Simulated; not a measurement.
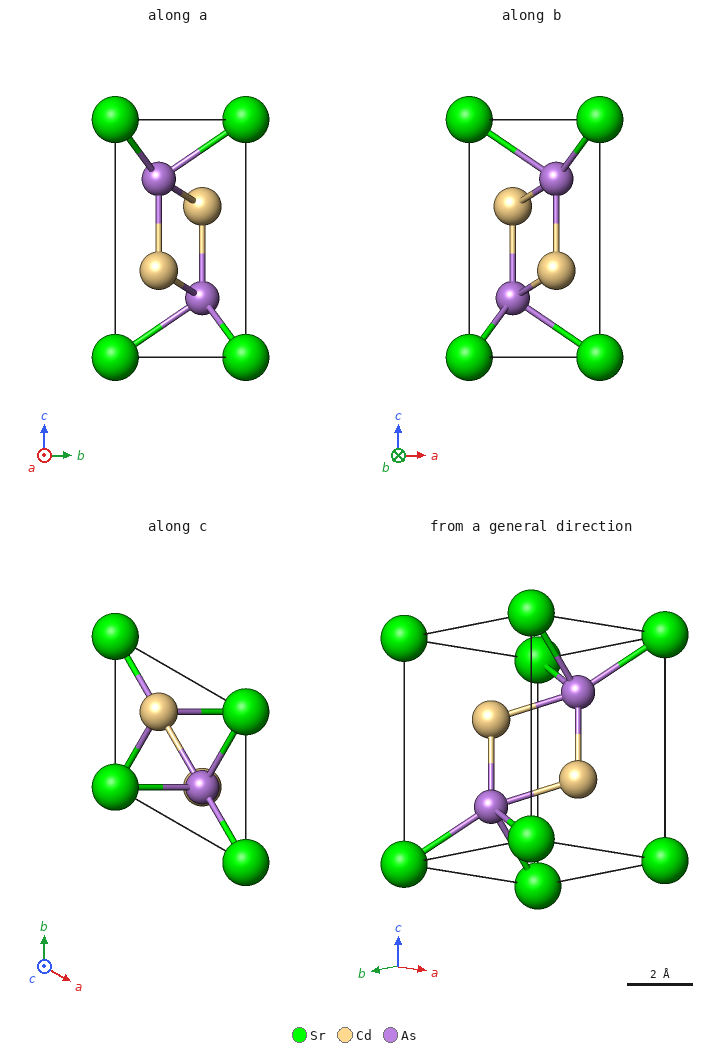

Crystal structure, ball-and-stick style, seen along the a axis, along the b axis, along the c axis and from a general direction. One conventional unit cell is framed, with atoms on its boundary repeated.

**Find the formula by counting the atoms in the cell.**

SrCd₂As₂. The cell holds 1 Sr, 2 Cd, 2 As, counting shared atoms by their share.

**Which of the Bravais lattices applies?**

Primitive hexagonal lattice; the crystal system is trigonal.

**Which of the 230 space groups is it?**

P-3m1 (No. 164), with Sr on 1a, Cd on 2d and As on 2d.

**Structure type?**

CaAl₂Si₂ type.

**Describe the connectivity.**

With all bonds counted the structure is a three-dimensional framework. Leaving out the bonds to Sr, what remains is CdAs layers parallel to (001).

Origin of the cell: a structure listed in the Materials Project. It was relaxed with DFT PBE, scalar-relativistic, plane waves, PAW under a constraint or pressure on the cell, so some stress remains.

The PBE cell relaxation behind this (5 atoms in its input) needed 35 s of wall time on one thread (processor not recorded). The program was a development build.
